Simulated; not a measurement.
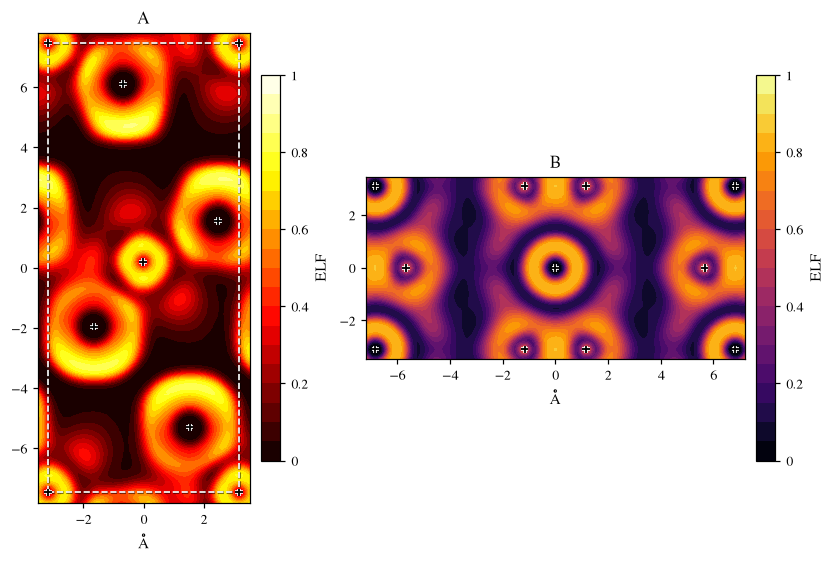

The ELF of 2 systems, each on a plane through atoms (crosses mark nuclei in the plane).

Theory: DFT r2SCAN, scalar-relativistic, plane waves, PAW.

System 1: LaSi₂, the (110) plane of the conventional cell. Space group I4₁/amd.

System 2: Te₂Mo, the (100) plane of the conventional cell. Space group Pmn2₁; computed without spin polarisation.

```
Mo Te
1.0
     3.49582    0.00000    0.00000
     0.00000    6.34287    0.00000
     0.00000    0.00000   14.92231
Mo Te
4 8
Cartesian
  0.0000 3.6069 7.4723
  1.7479 2.7359 0.0112
  0.0000 0.4505 0.2137
  1.7479 5.8924 7.6748
  0.0000 5.2508 9.6268
  1.7479 1.0921 2.1657
  0.0000 4.3079 1.5752
  1.7479 2.0350 9.0364
  0.0000 2.0941 12.9815
  1.7479 4.2488 5.5204
  0.0000 1.1214 6.1108
  1.7479 5.2215 13.5720
```

Match each panel to its system.

Panel A is system 2, Te₂Mo: the plane holds Mo and Te. Te–Mo (2.71 Å): the ELF is about 0.45 at the midpoint. Panel B is system 1, LaSi₂: the plane holds La and Si. Si–Si (2.33 Å): the ELF peaks at about 0.85 between the atoms.

Of two timed runs behind this (r2SCAN cell relaxation; inputs of 6 to 12 atoms), the shorter needed 4.2 min of wall time and the longer 26 min, on 2 to 8 threads of Arm Neoverse V1 or Arm Neoverse V2. The hosts were shared, so the times are rough. The program was a development build.
